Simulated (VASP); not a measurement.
```yaml
crystal:
  lattice:
    - [3.05260, 0.00000, 0.00000]
    - [-1.52630, 2.64363, 0.00000]
    - [0.00000, 0.00000, 7.45204]
  atoms:
    - { symbol: Mg, position: [0.00000, 0.00000, 0.00000] }
    - { symbol: Zn, position: [0.33333, 0.66667, 0.66842] }
    - { symbol: Zn, position: [0.66667, 0.33333, 0.33158] }
    - { symbol: O, position: [0.33333, 0.66667, 0.16070] }
    - { symbol: O, position: [0.66667, 0.33333, 0.83930] }
    - { symbol: O, position: [0.00000, 0.00000, 0.50000] }
```

Space group P-3m1; a cell that goes back to a database of computed crystals (as listed there, or changed since), not necessarily the ambient phase.

Method: VASP, Kohn-Sham DFT of a periodic cell, PBE, VASP PAW PBE potentials, recommended.

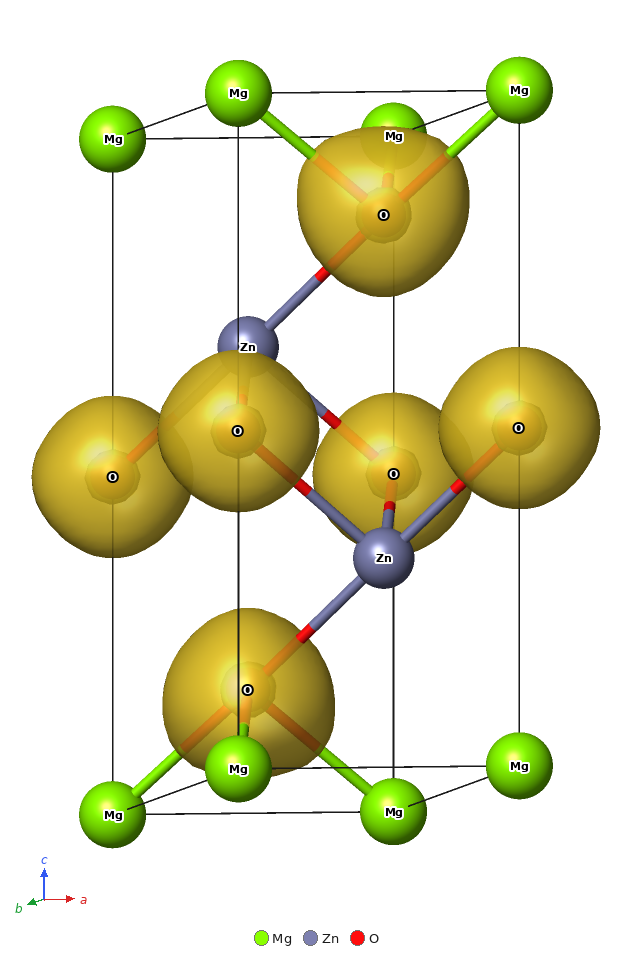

MgZn2O3. Isosurface of the ELF at 0.65 (yellow), seen at an oblique angle. Core shells and regions of very low density are left out. Sticks mark near contacts.

> Identify the bonds, lone pairs and shells in this picture.

The ELF exceeds this value in three regions wrapped around O (the valence shell of each), counted in one cell of 6 atoms. Regions shared between cells count once. Along the contacts the grid gives the following. Mg–O (2.13 Å): the ELF peaks at about 0.85 in the valence shell of O, 0.6 Å from its nucleus, and falls to about 0.25 next to Mg: an ionic contact with no shared pair. Zn–O (2.16 Å): the ELF peaks at about 0.80 in the valence shell of O, 0.6 Å from its nucleus, and is about 0.20 at the midpoint; no localised pair shows between them.

> Metal or insulator at this level of theory?

It is gapped, with a Kohn–Sham gap of 1.7 eV at the computed k-points, an upper bound to the gap of this method.

The PBE single point behind this (6 atoms in its input) needed 64 s of wall time on one MPI rank of Intel Xeon Platinum 8559C (Emerald Rapids). Launch command: `mpirun -np 1 vasp_std > vasp.out`. The host was shared with other jobs, which can slow a run.
